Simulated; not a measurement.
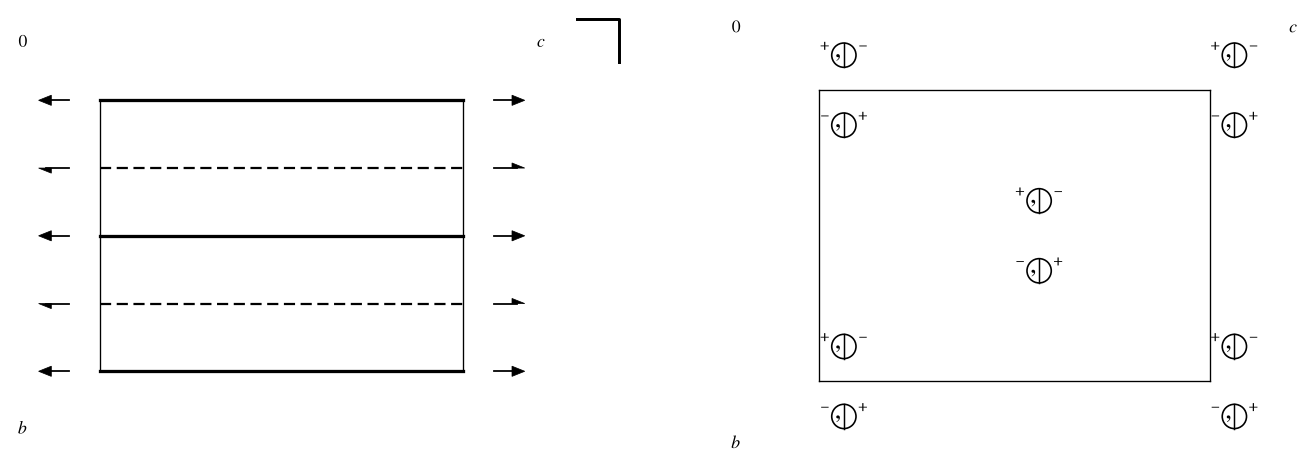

Symmetry elements (left) and general positions (right) of a space group, projected down a, computed from the operations of a computed or model structure of composition HoNiC2.

Symbols follow the International Tables: origin at the upper left, the third axis towards the viewer; heavy, dashed, dotted, dash-dotted and dash-dot-dot lines are mirror, in-plane glide, out-of-plane glide, diagonal (n; with arrows d) and double (e) glide planes seen edge on; arrows at the rim are 2 (full head) and 2₁ (half head) axes in the plane; the corner sign is a plane parallel to the page; fractions are heights. Handed screw axes carry their printed symbol instead of tails.

A circle is a general position, a comma marks the mirror image, + and − with a fraction give the height (along the projection axis: ½+ is ½ plus the coordinate, − is its negative), and a split circle stands for two positions above each other.

Q: Identify the space group.

A: Amm2 (No. 38); A-centred orthorhombic, point group mm2, 8 general positions a cell.

Q: List the elements shown.

A: mirror planes normal to b, at y = 0, 1/2; c glide planes normal to b, at y = 1/4, 3/4; a mirror plane normal to a at height 0; 2 axes along c at height 0; 2₁ axes along c at height 0. Heights repeat every half period.

Q: Write the general positions (in any order).

A: For each centring vector (0, 0, 0), (0, 1/2, 1/2):
x, y, z
−x, −y, z
−x, y, z
x, −y, z

Timing: the run behind this (4 atoms in its input) took 43 s (wall time) on 2 threads (processor not recorded). The program was a development build.
